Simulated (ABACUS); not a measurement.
## Energy of YSe along an even scaling of the cell

System: YSe (Fm-3m, 2 atoms in the cell).
Method: Kohn-Sham DFT of a periodic cell, PBE, PseudoDojo NC SR 0.4.1 PBE standard, no spin polarisation (ABACUS 3.10.1).

The 7 runs differ only in the geometry, by an even scaling of the cell at fixed fractional positions. The structure derives from an entry of the Crystallography Open Database.

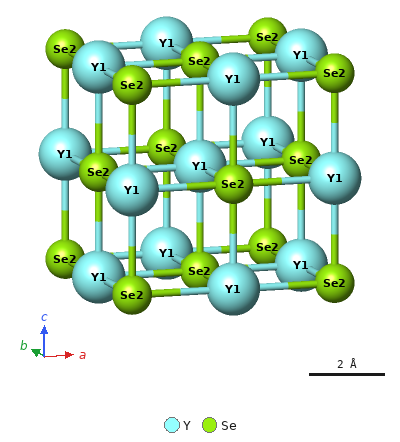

Figure 1. The structure of run 4 (ball-and-stick view of the cell 4 times as large as that of the calculation, set on its symmetry axes, seen slightly off an axis; atoms are numbered from 1 in the order of the input).

**The input of run 4**
```
INPUT_PARAMETERS
suffix              YSe
calculation         scf
basis_type          pw
pseudo_dir          ./
symmetry            1
dft_functional      pbe
ecutwfc             87
pseudo_rcut         10
nspin               1
nbands              18
ks_solver           dav
smearing_method     fd
smearing_sigma      0.00367493
scf_thr             1e-08
scf_nmax            100
mixing_type         broyden
mixing_beta         0.7
cal_force           1
cal_stress          1
kpar                4
```

**File STRU of run 4**
```
ATOMIC_SPECIES
Y 88.9058 Y.upf
Se 78.9710 Se.upf

LATTICE_CONSTANT
1.8897261246

LATTICE_VECTORS
0.0000000000 2.8515000000 2.8515000000
2.8515000000 0.0000000000 2.8515000000
2.8515000000 2.8515000000 0.0000000000

ATOMIC_POSITIONS
Direct

Y
0.0
1
0.5000000000 0.5000000000 0.5000000000 1 1 1

Se
0.0
1
0.0000000000 0.0000000000 0.0000000000 1 1 1
```

**File KPT of run 4**
```
K_POINTS
0
Gamma
8 8 8 0 0 0
```

Command:
```bash
OMP_NUM_THREADS=1 mpirun -np 4 abacus > log
```

Lattice vectors (Å) and fractional positions of run 4:
```
   0.000000    2.851500    2.851500
   2.851500    0.000000    2.851500
   2.851500    2.851500    0.000000
Y   0.500000  0.500000  0.500000
Se  0.000000  0.000000  0.000000
```

Run 5 differs from it as follows:
```diff
-0.0000000000 2.8515000000 2.8515000000
-2.8515000000 0.0000000000 2.8515000000
-2.8515000000 2.8515000000 0.0000000000
+0.0000000000 2.8703846563 2.8703846563
+2.8703846563 0.0000000000 2.8703846563
+2.8703846563 2.8703846563 0.0000000000
```

**Results, with one run withheld**

```csv
run,volume per atom (Å³),"free energy per atom, from the lowest run given (meV)",pressure (GPa)
1,21.795,61.09,9.51
2,22.258,37.05,7.13
3,22.722,19.53,4.99
4,23.186,7.90,3.06
5,23.649,?,?
6,24.113,0.00,−0.24
7,24.577,2.74,−1.66
```

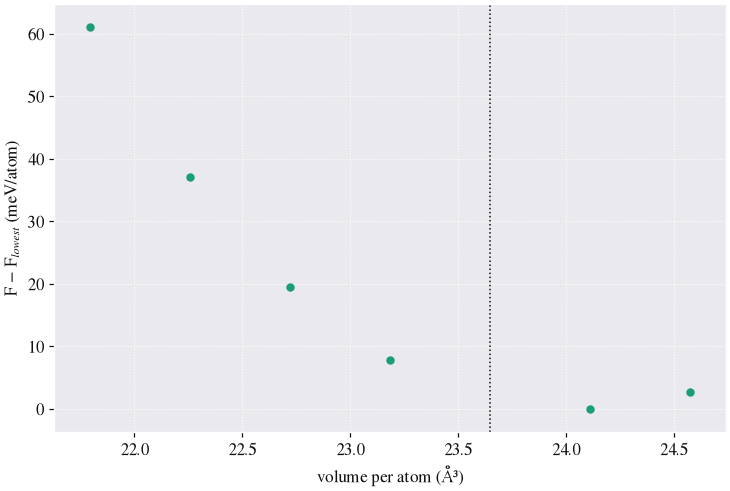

Figure 2. Free energy per atom of the runs given; the dotted line marks run 5.

What should run 5 give?

A cubic polynomial in V^(−2/3) (the Birch–Murnaghan form), fitted to the 6 runs given, misses them by at most 0.01 meV per atom. With x = V^(−2/3) − 0.12338 Å⁻², it reads F = 10.184 + 6152.9 x + 9.3088e+05 x² + 1.6505e+06 x³ (meV per atom). At run 5 it gives 1.57 meV per atom, and the run itself gives 1.56. The slope of the fit gives a pressure −dF/dV of 1.34 GPa there, and the run prints 1.32 GPa. The fit has its minimum at 24.043 Å³ per atom, where V d²F/dV² gives 78.1 GPa: the bulk modulus at this level, since symmetry fixes the shape and the positions.

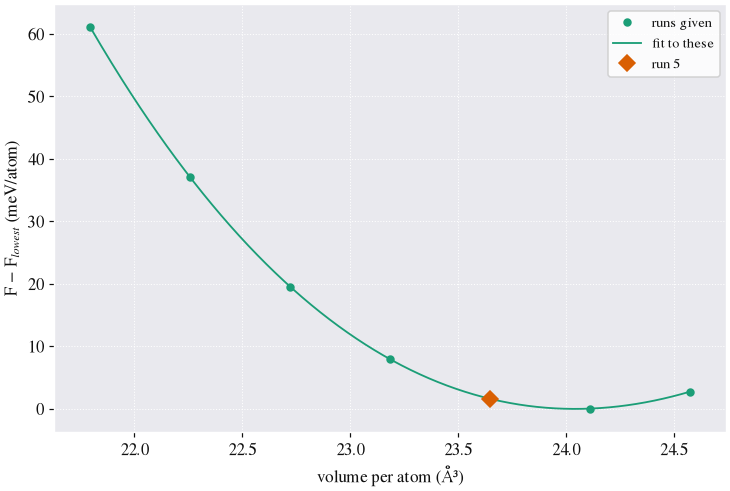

Figure 3. The fit and the withheld run.

**Some lines of the output (run 5)**
```
[...]
                          Volume (Bohr^3) = 319.188
                             Volume (A^3) = 47.2988
 E_Fermi        0.9744942532         13.2586745122
 E_Fermi        0.9682099671         13.1731724133
 E_Fermi        0.9712821597         13.2149717370
 E_Fermi        0.9717462563         13.2212860965
 E_Fermi        0.9718227954         13.2223274640
 E_KS(sigma->0) -324.3282019395      -4412.7115684724
 E_Fermi        0.9718602326         13.2228368230
 final etot is -4412.717353 eV
 EFERMI = 13.222836823 eV
 TOTAL-PRESSURE: 13.228253 KBAR
 !FINAL_ETOT_IS -4412.7173530311529248 eV
```

Run times: 7 timed runs behind this (PBE equation of state; inputs of 2 atoms) took 8.1 to 9.8 s of wall time each (median 8.6 s), on 4 MPI ranks of Intel Xeon Platinum 8488C (Sapphire Rapids). The hosts were shared with other jobs.
